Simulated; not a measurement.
Single-point calculation of Ti$_{24}$O$_{35}$F (charge +1) (part 4 of 4)

Continued. System: Ti$_{24}$O$_{35}$F (defect cell, 60 atoms in the cell, total charge +1). Method: DFT PBE, scalar-relativistic, plane waves, PAW, spin-polarised; cutoff 420 eV, 1×1×2 k-mesh, Gaussian smearing of 0.05 eV, collinear spins. The structure derives from a Materials Project entry.

### Output, continued
```
--- Löwdin populations: 60 sites ---
  site symbol       q [e]    m [muB]
     0     Ti     10.7913    -0.0000
     1     Ti     10.7910    -0.0000
     2     Ti     10.8630     0.0000
     3     Ti     10.7996    -0.0000
     4     Ti     10.7995    -0.0000
     5     Ti     10.8040     0.0000
     6     Ti     10.9632     0.0000
     7     Ti     10.9642     0.0000
     8     Ti     11.0295    -0.0001
     9     Ti     10.9917     0.0000
    10     Ti     10.9919     0.0000
    11     Ti     10.9603    -0.0000
    12     Ti     10.9810     0.0000
    13     Ti     10.9979    -0.0000
    14     Ti     10.9969    -0.0000
    15     Ti     11.0119     0.0000
    16     Ti     10.9720    -0.0000
    17     Ti     10.9721    -0.0000
    18     Ti     10.7982    -0.0000
    19     Ti     10.8052    -0.0000
    20     Ti     10.8048    -0.0000
    21     Ti     10.8019    -0.0000
    22     Ti     10.8211     0.0000
    23     Ti     10.8198     0.0000
    24      F      7.5020    -0.0000
    25      O      6.7246    -0.0000
    26      O      6.7246    -0.0000
    27      O      6.7317    -0.0000
    28      O      6.7416     0.0000
    29      O      6.7416     0.0000
    30      O      6.6285     0.0000
    31      O      6.5809    -0.0000
    32      O      6.5810    -0.0000
    33      O      6.6101     0.0000
    34      O      6.6104    -0.0000
    35      O      6.6105    -0.0000
    36      O      6.6516    -0.0000
    37      O      6.6507    -0.0000
    38      O      6.6539    -0.0000
    39      O      6.6442     0.0000
    40      O      6.6439     0.0000
    41      O      6.6456     0.0000
    42      O      6.6789    -0.0000
    43      O      6.6137     0.0000
    44      O      6.6139     0.0000
    45      O      6.6293    -0.0000
    46      O      6.6467    -0.0000
    47      O      6.6461    -0.0000
    48      O      6.6198     0.0000
    49      O      6.6201     0.0000
    50      O      6.6059    -0.0000
    51      O      6.6159     0.0000
    52      O      6.6156     0.0000
    53      O      6.6052    -0.0000
    54      O      6.7397    -0.0000
    55      O      6.7395    -0.0000
    56      O      6.7370     0.0000
    57      O      6.7512    -0.0000
    58      O      6.7506    -0.0000
    59      O      6.7334     0.0000
  spilling = 0.003627 (of n_electrons = 504.000000)
--- Bader charges: 60 sites ---
  site symbol  charge [e]  shift [e]    m [muB]
     0     Ti      2.0328     0.0040     0.0000
     1     Ti      2.0341     0.0041     0.0000
     2     Ti      1.9279     0.0016     0.0000
     3     Ti      2.0195     0.0026     0.0000
     4     Ti      2.0198     0.0026     0.0000
     5     Ti      2.0108     0.0026     0.0000
     6     Ti      1.7966     0.0013     0.0000
     7     Ti      1.7957     0.0013     0.0000
     8     Ti      1.7246     0.0005    -0.0001
     9     Ti      1.7677     0.0007     0.0000
    10     Ti      1.7672     0.0007     0.0000
    11     Ti      1.8082     0.0008     0.0000
    12     Ti      1.7936     0.0008     0.0000
    13     Ti      1.7605     0.0006     0.0000
    14     Ti      1.7619     0.0006     0.0000
    15     Ti      1.7264     0.0010     0.0000
    16     Ti      1.7946     0.0007     0.0000
    17     Ti      1.7948     0.0007     0.0000
    18     Ti      2.0126     0.0025     0.0000
    19     Ti      2.0156     0.0026     0.0000
    20     Ti      2.0160     0.0026     0.0000
    21     Ti      2.0007     0.0024     0.0000
    22     Ti      1.9906     0.0025     0.0000
    23     Ti      1.9927     0.0026     0.0000
    24      F     -0.8305     0.0002     0.0000
    25      O     -1.3464     0.0001     0.0000
    26      O     -1.3464     0.0001     0.0000
    27      O     -1.3406     0.0001     0.0000
    28      O     -1.3316     0.0001     0.0000
    29      O     -1.3317     0.0001     0.0000
    30      O     -1.1475     0.0022     0.0000
    31      O     -1.1190     0.0029     0.0000
    32      O     -1.1187     0.0029     0.0000
    33      O     -1.1327     0.0022     0.0000
    34      O     -1.1353     0.0023     0.0000
    35      O     -1.1353     0.0023     0.0000
    36      O     -1.2791     0.0013     0.0000
    37      O     -1.2792     0.0013     0.0000
    38      O     -1.2710     0.0011     0.0000
    39      O     -1.2640     0.0013     0.0000
    40      O     -1.2638     0.0013     0.0000
    41      O     -1.2657     0.0013     0.0000
    42      O     -1.2755     0.0009     0.0000
    43      O     -1.2539     0.0017     0.0000
    44      O     -1.2538     0.0017     0.0000
    45      O     -1.2565     0.0013     0.0000
    46      O     -1.2656     0.0013     0.0000
    47      O     -1.2653     0.0013     0.0000
    48      O     -1.1428     0.0022     0.0000
    49      O     -1.1430     0.0022     0.0000
    50      O     -1.1303     0.0023     0.0000
    51      O     -1.1395     0.0022     0.0000
    52      O     -1.1393     0.0022     0.0000
    53      O     -1.1408     0.0024     0.0000
    54      O     -1.3369     0.0001     0.0000
    55      O     -1.3370     0.0001     0.0000
    56      O     -1.3310     0.0001     0.0000
    57      O     -1.3366     0.0002     0.0000
    58      O     -1.3370     0.0002     0.0000
    59      O     -1.3413     0.0001     0.0000
  estimated error of the sums over rays = 6.4e-4 e
```

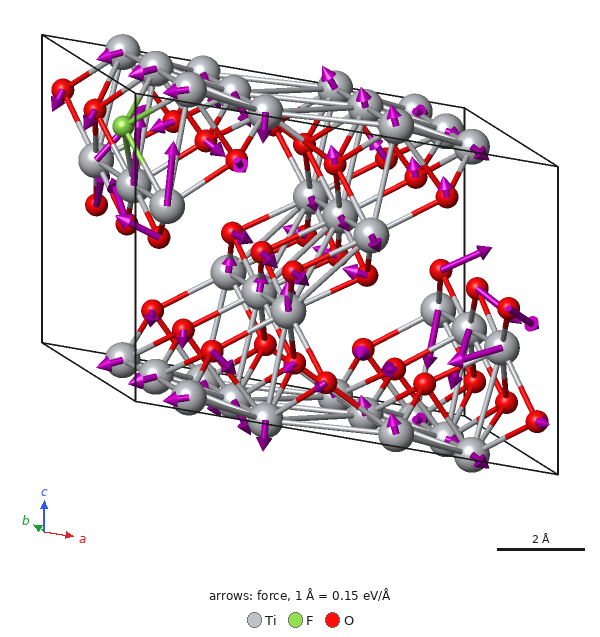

Figure 1. Forces on the atoms as pink arrows (ball-and-stick view of the cell of the calculation, seen slightly off an axis); the smallest are left out. The largest act on Ti2, Ti3 (0.26 eV/Å); Ti1 (0.23 eV/Å); Ti23 (0.22 eV/Å); O32, O33 (0.22 eV/Å), among others. Atoms are counted from 1 in the order of the input and aren't labelled in the picture. 

### Key numbers

```csv
quantity,value
outcome,converged
electrons treated,504
free energy,−80750.7298 eV
Fermi energy,12.232 eV
gap on the k-point mesh,0.27 eV
net moment of the cell,0.00 μB
integrated absolute moment,0.00 μB
largest force (length of the vector),0.264 eV/Å
hardware,"8 threads of Arm Neoverse V1, 24 GiB of memory available, shared host"
wall time,2 min (CPU time 15 min)
peak memory,3.6 GiB
```

### Notes

Warnings of the run: starting moments were lost or changed. The cell is charged and computed with a neutralising background, so its energy and pressure depend on the cell and aren't those of a real crystal. The mesh needn't hold the band edges, so the true gap of this method can differ. The k-point mesh may be coarse for a cell of this size, so the results may not be converged.
